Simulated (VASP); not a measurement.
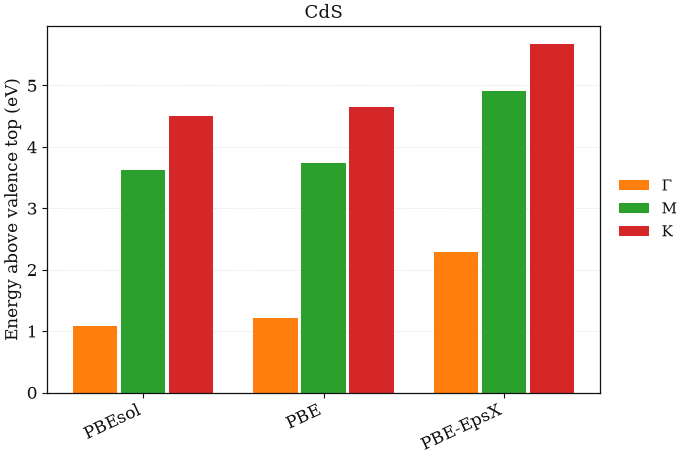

Lowest conduction level at each named k point, counted from the valence-band top at Γ, by several methods on one cell of wurtzite CdS, space group P6_3mc (No. 186), 4 atoms in the cell; a = 4.131 Å, c = 6.725 Å (hexagonal axes). All runs are without spin-orbit coupling and carry no moments.

```csv
method,program,Γ (eV),M (eV),K (eV)
PBEsol,VASP,1.08,3.63,4.50
PBE,VASP,1.22,3.73,4.65
PBE-EpsX,VASP,2.29,4.91,5.68
```

One method is left out: PBE0. Predict its row. It was run as: PBE0, VASP PAW PBE potentials, release 64 (Cd, S), 6×6×3 k mesh, 520 eV cutoff, Gaussian smearing of 0.03 eV (VASP).

Exact exchange opens the gap over the semilocal values shown, the highest of which is 1.22 eV (PBE) at Γ. PBE0 gives 2.90 eV at Γ, 5.57 eV at M and 6.26 eV at K, which is +1.68 eV from PBE at Γ.

Does PBE0 shift these levels rigidly from PBE?

The shifts are +1.68 eV at Γ, +1.84 eV at M and +1.61 eV at K: a spread of 0.24 eV on a mean of 1.71 eV, so one shift describes them only roughly.

How do the methods rank at Γ?

From low to high: PBEsol 1.08, PBE 1.22, PBE-EpsX 2.29, PBE0 2.90 eV.

Settings. PBEsol: VASP PAW PBE potentials, release 64 (Cd, S), 12×12×7 k mesh, 600 eV cutoff, Gaussian smearing of 0.03 eV (VASP 6.6.1). PBE: VASP PAW PBE potentials, release 64 (Cd, S), 6×6×3 k mesh, 520 eV cutoff, Gaussian smearing of 0.03 eV (VASP 6.6.1). PBE-EpsX: a hybrid whose share of exact exchange is set to 1/ε∞, VASP PAW PBE potentials, release 64 (Cd, S), 6×6×3 k mesh, 520 eV cutoff, Gaussian smearing of 0.03 eV (VASP 6.6.1).

These are four of the 5 methods that were run on this cell. The cell was derived from a database entry in an earlier step, so it needn't be the measured one. PBEsol, PBE-EpsX and PBE0: the PAW data sets were made with another functional. LDA, GGA and most meta-GGA functionals understate gaps. PBE-EpsX and PBE0: the k mesh is thin for exact exchange.

Run times: 4 timed runs behind this (inputs of 4 atoms) needed 11 s to 21 min of wall time each, on 2 to 4 MPI ranks of AMD EPYC 9R45 (Zen 5) or Intel Xeon Platinum 8488C (Sapphire Rapids). Among them: PBE band structure, 11 s on 4 MPI ranks; PBE0 band structure, 19 min on 4 MPI ranks; PBE-EpsX band structure, 21 min on 4 MPI ranks. Launch command of the longest: `mpirun -np 4 vasp_std > vasp.out`. This isn't a like-for-like benchmark. The hosts were shared, so the times are rough.
